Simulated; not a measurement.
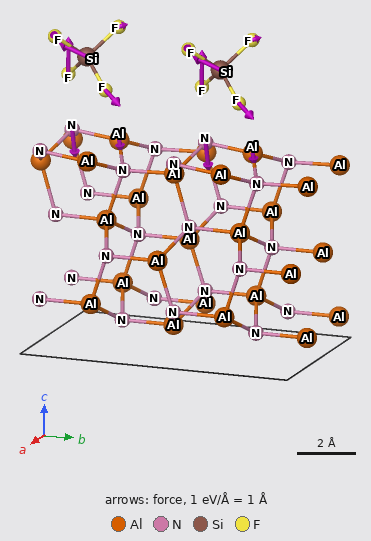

Starting geometry of a slab of composition Al$_{12}$SiN$_{12}$F$_{4}$ (cut from the P6_3mc phase) with the computed forces as purple arrows. Style: ball-and-stick. Shown: the 1 × 2 repeat of the cell, outlined in the plane, without the vacuum (origin shifted), slightly off an axis.

Case: 1 SiF4 a cell, upright, over a bridge Al-N site. The slab is the (1 0 0) face of AlN with SiF4 on it. 12 atoms are held fixed.

Method: DFT PBE+D3(BJ), scalar-relativistic, plane waves, PAW. Settings: plane-wave cutoff 420 eV; k-point mesh 3 × 3 × 1; occupations gaussian; smearing width 0.05 eV; no spin polarisation; dipole correction; atoms relaxed in a fixed cell; force threshold 0.04 eV/Å; at most 100 steps.

> Is this structure relaxed? If not, where do the atoms go?

It isn't relaxed: the largest force vector, on an F atom, is 1.46 eV/Å. The final displacements have little in common with the starting forces (cosine between the two patterns −0.06). An F atom moves most: 4.06 Å at 74° to the normal (−c side). By element the largest moves are F 4.06 Å, Si 2.29 Å, Al 0.33 Å, N 0.11 Å. The lattice vectors keep their values. Near-neighbour distances that change, for instance: Al–F 5.551 → 1.772 Å, N–Si 3.667 → 1.769 Å, F–Si 1.570 → 2.027 Å, Al–N 1.769 → 1.913 Å. New near contacts form, among them: Al–F (5.55 → 1.77 Å), N–Si (3.67 → 1.77 Å). Bond angles that change, for instance: F–Si–F 109.5° → 176.1°, F–Si–F 109.5° → 81.9°, F–Si–F 109.5° → 84.7°. The energy falls by 2.492 eV per cell of the calculation in 47 accepted moves (49 points after the start). Largest force component left free by the constraints: 1.4 eV/Å at the start, 0.021 eV/Å at the end. The line search rejected the trial steps at points 40, 46 of the run, counted from 0.

Limits of the set-up: the periodic images lie only 5.0 Å apart, so the values are limited by the cell's size.

Run time: the PBE+D3(BJ) relaxation behind this (29 atoms in its input) took 23 min (wall time) on 4 threads of Intel Xeon at 2.5 GHz (Skylake/Cascade Lake), with a peak memory of 1.8 GiB. Command: `dft run input.yaml --threads 4 --pin off --max-ram 10240MiB --backend cpu --events-out ev --progress --plain --runs-dir out`. The host was shared, and the program was a development build.
